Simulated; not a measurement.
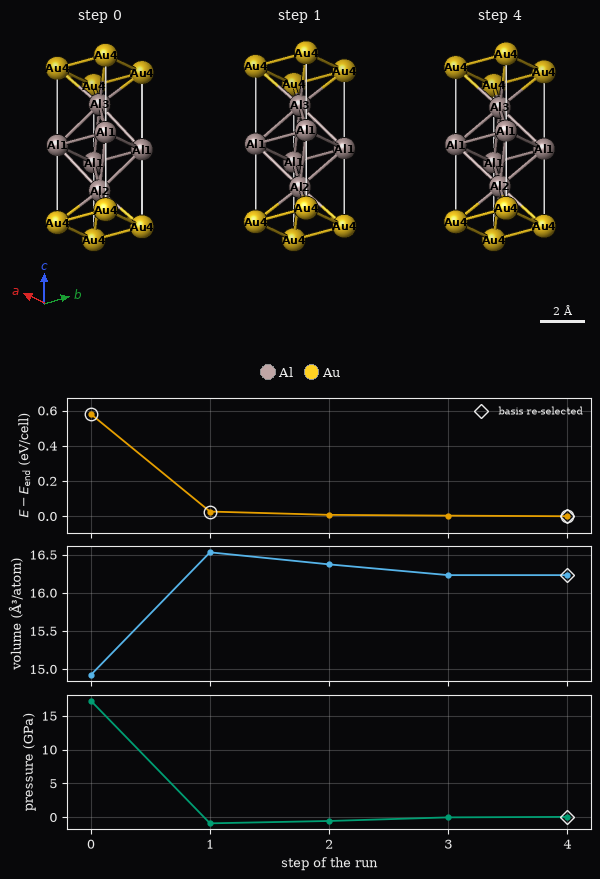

Frames of a relaxation of crystalline Al$_{3}$Au (a generated structure, set up in P4/mmm) (coarse preliminary run), marked on the history of the run. The picture is a ball-and-stick view of the cell of the calculation, seen from a free direction.

Case: Cu → Au on all its sites, cell and atoms relaxed.

Method: DFT PBEsol, scalar-relativistic, plane waves, PAW. Settings: plane-wave cutoff 420 eV; k-point mesh 8 × 8 × 4; occupations gaussian; smearing width 0.1 eV; no spin polarisation; cell and atoms relaxed; force threshold 0.05 eV/Å; at most 60 steps.

> Describe the path.

The largest moves relative to the cell, 0.19 Å, are those of Al2 and Al3. Al2 goes along +c. Au stays in place. The drawn cell changes as follows: a = b 2.795 → 2.914 Å (+4.3 %), c 7.644 → 7.647 Å (0.0 %); the volume changes by +8.8 %. Some distances before and after: Al2–Au4 2.598 → 2.784 Å, Al1–Al1 2.795 → 2.914 Å, Au4–Au4 2.795 → 2.914 Å, Al1–Al2 2.909 → 2.837 Å. The space group stays P4/mmm (No. 123). The energy falls by 0.580 eV per cell of the calculation in 3 accepted moves (4 points after the start). Largest force component: 1.8 eV/Å at the start, 0.0021 eV/Å at the end. The pressure goes from 17.24 to 0.05 GPa. The SCF was repeated once at an unchanged geometry on a basis and grid sized afresh for the cell, which shifted the energy by 3.4 meV per cell of the calculation at most. Cost: 9.2 s on 2 threads of Intel(R) Xeon(R) Platinum 8488C (Sapphire Rapids), with other jobs on the host, peak memory 0.4 GiB. Energy changes below include the shifts from bases selected anew. From step 0 to 1: Al atoms move most (0.13 Å), volume +10.8 %, energy −0.554 eV per cell of the calculation. From step 1 to 4: Al atoms move most (0.06 Å), volume −1.8 %, energy −26.7 meV per cell of the calculation.
